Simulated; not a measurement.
A series of calculations on YSi2Ir2

## 1. Relaxation

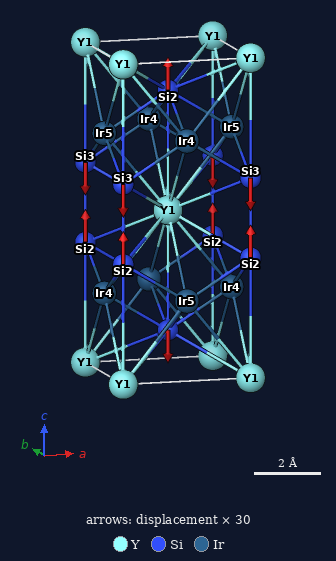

A relaxation of crystalline YSi2Ir2 (set up in I4/mmm). The starting structure is drawn; red arrows show the displacements, 30 times their true length.

A ball-and-stick model of the conventional cell (2 times the calculation's cell), seen slightly off an axis. Lengths and directions refer to the drawn axes.

Case: the database's cell, atoms relaxed.

Theory: DFT PBEsol, scalar-relativistic, plane waves, PAW. Set-up: plane-wave cutoff 420 eV; k-point mesh 12 × 12 × 12; occupations gaussian; smearing width 0.1 eV; no spin polarisation; atoms relaxed in a fixed cell; force threshold 0.01 eV/Å; at most 40 steps.

Q: Describe the change and its energy.

A: The largest moves, 0.035 Å, are those of Si2 and Si3. Si2 goes along +c. Ir and Y stay in place. The cell doesn't change. Among the contacts that change: Si2–Si3 2.476 → 2.407 Å, Y1–Si2 3.714 → 3.749 Å, Si2–Ir4 2.374 → 2.392 Å, Y1–Si2 (another image) 3.120 → 3.106 Å. The space group stays I4/mmm (No. 139). The energy falls by 5.9 meV per atom in 2 accepted moves (3 points after the start). Largest force component: 0.84 eV/Å at the start, 0.00064 eV/Å at the end. 1 step only repeated the SCF at the same geometry. Cost: 40 s on 2 threads of Arm Neoverse V2, on a shared host, peak memory 0.62 GiB.

## 2. Relaxation

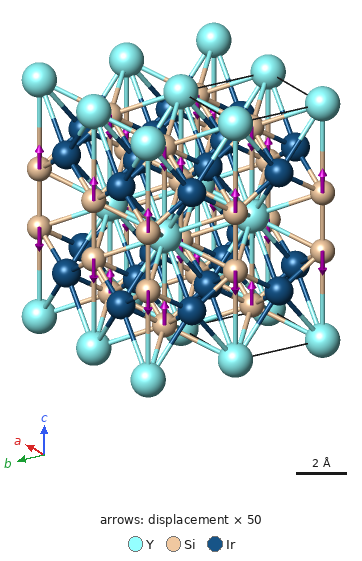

This is a relaxation of crystalline YSi₂Ir₂ (set up in I4/mmm). The starting structure is drawn; purple arrows show the displacements (the part carried along by the change of the cell is left out), magnified 50 times.

Style: ball-and-stick. Shown: the conventional cell (2 times the calculation's cell), repeated 2 × 2 × 1 with one cell outlined, from a free direction. Lengths and directions refer to the drawn axes.

Case: volume × 1.10, shape and atoms relaxed.

These are results of an electronic-structure code, DFT PBEsol, scalar-relativistic, plane waves, PAW, not measurements.

Input file:
```yaml
crystal:
  lattice:
    - [-2.0796128428, 2.0796128428, 5.135156191]
    - [2.0796128428, -2.0796128428, 5.135156191]
    - [2.0796128428, 2.0796128428, -5.135156191]
  atoms:
    - { symbol: "Y", position: [0.0, 0.0, 0.0] }
    - { symbol: Si, position: [0.3762208763, 0.3762208763, 0.0] }
    - { symbol: Si, position: [0.6237791237, 0.6237791237, 0.0] }
    - { symbol: Ir, position: [0.75, 0.25, 0.5] }
    - { symbol: Ir, position: [0.25, 0.75, 0.5] }
basis:
  ecutwfc: 420
kpoints:
  mp_grid: { grid: [12, 12, 12] }
hamiltonian:
  xc: pbesol
scf:
  occupations: { method: gaussian, width: 0.1 }
output:
  forces: true
  stress: true
  eigenvalues: true
relax:
  adjacent_minimum: "off"
  f_tol: 0.01
  max_steps: 30
  cell: { stress_tol: 0.1, fix: [volume] }
```

Launched with:
```bash
dft run input.yaml --threads 2 --pin off --max-ram 5120MiB --backend cpu --events-out ev --progress --plain --runs-dir out
```

Q: What happened in the run?

A: Over 3 accepted moves (4 points after the start) the energy falls by 1.6 meV per atom. Largest force component: 0.34 eV/Å at the start, 0.00066 eV/Å at the end. The pressure goes from −14.92 to −14.13 GPa. The SCF was repeated once at an unchanged geometry on a basis and grid sized afresh for the cell, which shifted the energy by less than 0.05 meV per atom at most. The largest moves relative to the cell, 0.021 Å, are those of Si2 and Si3. Si2 goes along −c. Ir and Y stay in place. The drawn cell changes at constant volume: a = b 4.159 → 4.150 Å (−0.2 %), c 10.270 → 10.315 Å (+0.4 %). Near-neighbour distances that change, for instance: Si2–Si3 2.543 → 2.596 Å, Si2–Ir4 2.451 → 2.438 Å, Y1–Ir4 3.304 → 3.310 Å, Y1–Si2 3.204 → 3.209 Å. The space group stays I4/mmm (No. 139). Cost: 54 s on 2 threads of Arm Neoverse V2 (shared host), peak memory 0.63 GiB.

## 3. A change

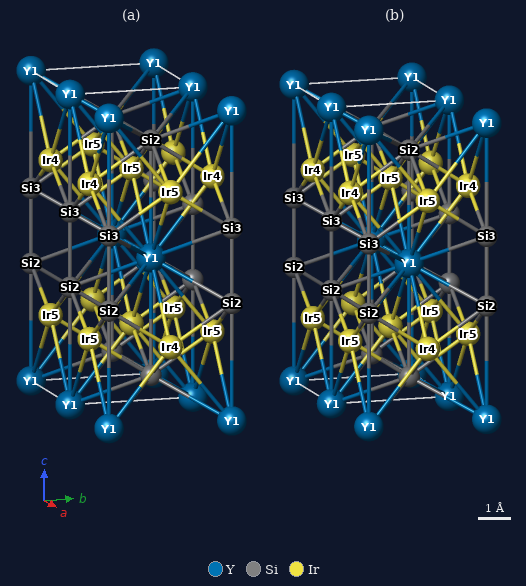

Left: a crystal of YSi$_{2}$Ir$_{2}$ (set up in I4/mmm). Right: the same structure after one change, at the same scale. A ball-and-stick model of the conventional cell (2 times the calculation's cell), repeated 2 × 1 × 1 with one cell outlined, seen slightly off an axis. Lengths and directions refer to the drawn axes.

Method: DFT PBEsol, scalar-relativistic, plane waves, PAW. Set-up: plane-wave cutoff 420 eV; k-point mesh 12 × 12 × 12; occupations gaussian; smearing width 0.1 eV; no spin polarisation.

**Which change leads from the left to the right?**

The volume is changed by −12.0 %. The cell's shape and the atoms are relaxed at that volume.

**And its effect?**

Energy change: +176 meV per atom. Pressure: 0.0 GPa before, 32.8 GPa after. The drawn cell changes as follows: a = b 4.037 → 3.875 Å (−4.0 %), c 9.909 → 9.465 Å (−4.5 %); the volume changes by −12.0 %. The largest moves relative to the cell, 0.037 Å, are those of Si2 and Si3. Si3 goes along −c. Y and Ir stay in place. Some distances before and after: Si–Si 2.403 → 2.221 Å, Si–Y 3.097 → 2.957 Å, Ir–Y 3.196 → 3.058 Å, Si–Y 3.753 → 3.622 Å. The space group stays I4/mmm (No. 139).
